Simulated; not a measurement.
System: NaAlSi, space group P4/nmm, 6 atoms in the cell, a database entry, rescaled.

```cif
data_structure
_symmetry_space_group_name_H-M 'P4/nmm:1'
_symmetry_Int_Tables_number 129
_cell_length_a 4.1738
_cell_length_b 4.1738
_cell_length_c 7.4482
_cell_angle_alpha 90.000
_cell_angle_beta 90.000
_cell_angle_gamma 90.000
_cell_volume 129.75
loop_
_atom_site_label
_atom_site_type_symbol
_atom_site_symmetry_multiplicity
_atom_site_Wyckoff_symbol
_atom_site_fract_x
_atom_site_fract_y
_atom_site_fract_z
_atom_site_occupancy
Al1 Al 2 a 0.00000 0.00000 0.00000 1
Si1 Si 2 c 0.50000 0.00000 0.22300 1
Na1 Na 2 c 0.50000 0.00000 0.62200 1
```

Level of theory: DFT with PBE, PAW plane waves, no spin polarisation, 8×8×5 k mesh, 420 eV cutoff, Fermi-Dirac smearing of 0.1 eV.

What does the calculation give for the electronic structure? The path is Γ–X–M–Γ–Z–R–A–Z–X–R–M.

A metal: bands cross the Fermi level along this path. The last band that the electron count would fill rises to 0.06 eV above the Fermi level between Γ and X, leaving holes there, and the next band dips to 0.10 eV below it at Z, holding electrons: an overlap of 0.16 eV, small enough to call it a semimetal. At Z the nearest levels lie 0.10 eV below and 0.34 eV above the Fermi level.

The atoms aren't at rest in this cell (largest force 1.1 eV/Å), so the relaxed material can differ.

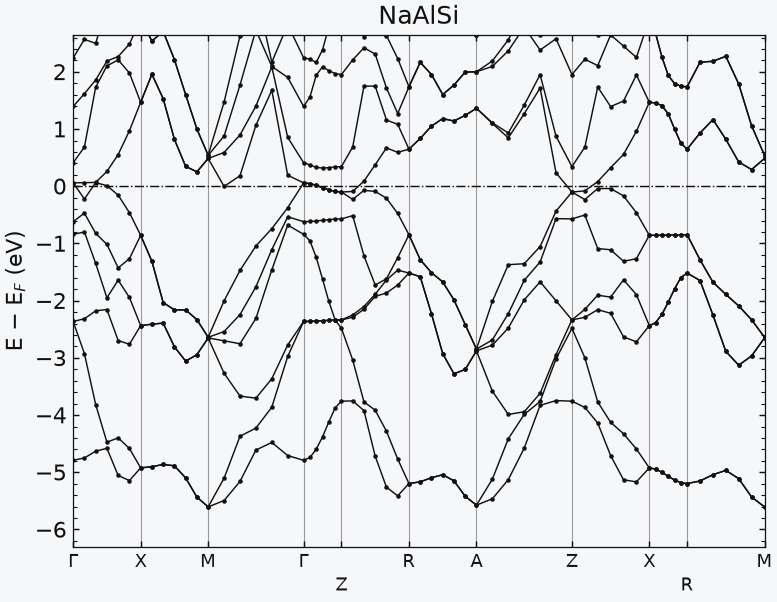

Band structure. Energies are counted from the Fermi level. The path runs straight from each named point to the next. The path has few k points, so lines between them are rough.

Timing: the run behind this (6 atoms in its input) took 58 s (wall time) on one thread (processor not recorded). The program was a development build.
